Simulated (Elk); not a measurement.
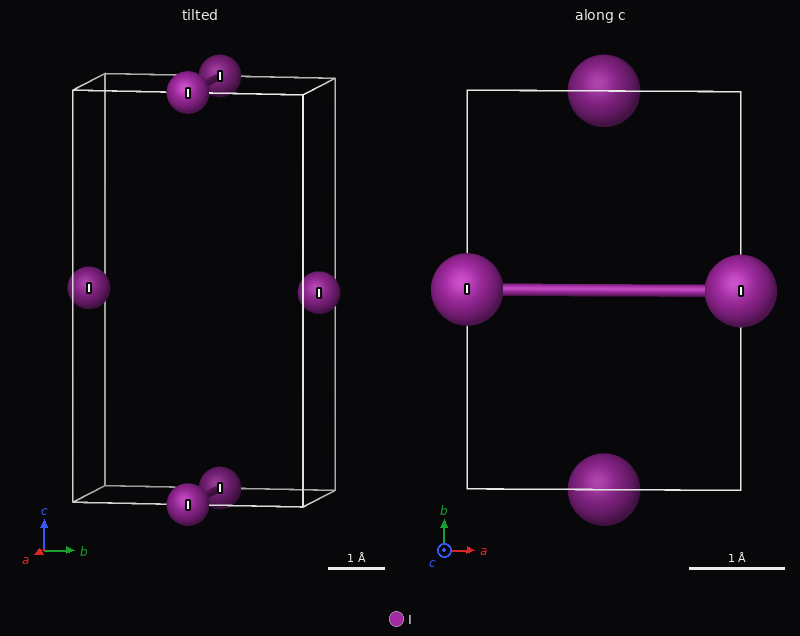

The image is a ball-and-stick drawing of a crystal, viewed slightly off an axis and along the c axis. The drawn cell (a repeat of the simulation cell) is outlined; an atom on or near a face, edge or corner is repeated at each equivalent position.

Cell parameters: a = 2.880 Å, b = 4.197 Å, c = 7.413 Å, α = 90.00°, β = 90.00°, γ = 90.32°.

Give the number of atoms in the outlined cell.

2 (iodine), counting shared atoms by their share.

Does the bonding give isolated units, chains, sheets or a framework?

The bonds build I chains along [100].

The initial geometry was a structure listed in the Materials Project. Earlier steps of the study may have refined or changed the cell and positions. It was set up as input for a calculation with Elk.

Timing: the Elk run behind this lasted 12 min of wall time on one thread (processor not recorded). Command: `OMP_NUM_THREADS=1 elk`.
